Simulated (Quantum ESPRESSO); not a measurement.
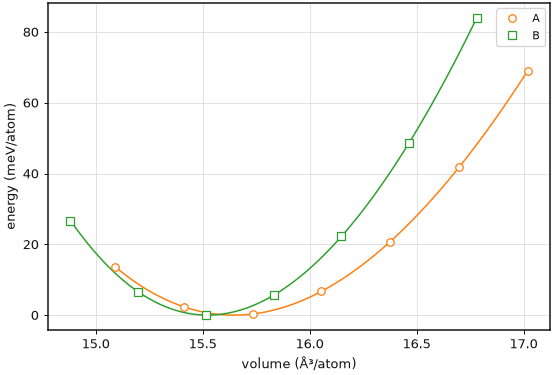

The figure compares two calculations of the energy against volume, each curve from its own zero. The first is for TiW, space group Cmmm (No. 65).

The cell holds 2 atoms.

Computed with Quantum ESPRESSO 7.5: plane-wave DFT, no spin polarisation; energies at scaled volumes of the given cell, shape and fractions fixed, counted from the fit's minimum, third-order Birch-Murnaghan fit. Level: PBEsol.

| setting | value |
| --- | --- |
| k mesh | 10×10×6 |
| occupations | Fermi–Dirac |
| smearing width | 0.05 eV |
| potentials | GBRV 1.5 PBEsol |
| wave cutoff | 761.9 eV |
| density cutoff | 6095 eV |

In the second, Ti is replaced by Mo on all its sites, which gives MoW in the same structure.

Which of A and B is the second calculation, and what did the change do?

Answer. B. The equilibrium volume falls from 15.65 to 15.52 Å³/atom (−0.8 %) and the bulk modulus rises from 210 to 302 GPa (+44 %).

For both, limits of the calculation: the atomic fractions, and in a volume scan the shape, are frozen while scaling, which makes layered, chain and framework solids too stiff.

V0 and the bulk modulus come from third-order Birch–Murnaghan fits.

Time and hardware: of two timed runs behind this (PBEsol equation of state; inputs of 2 atoms), the shorter took 3 min of wall time and the longer 3.6 min, on 2 MPI ranks of Arm Neoverse V2 or Intel Xeon 6975P-C (Granite Rapids). Launch command: `OMP_NUM_THREADS=1 mpirun -n 2 pw.x -nk 2 -in pw.in > pw.out`. The hosts were shared, so the times are rough.
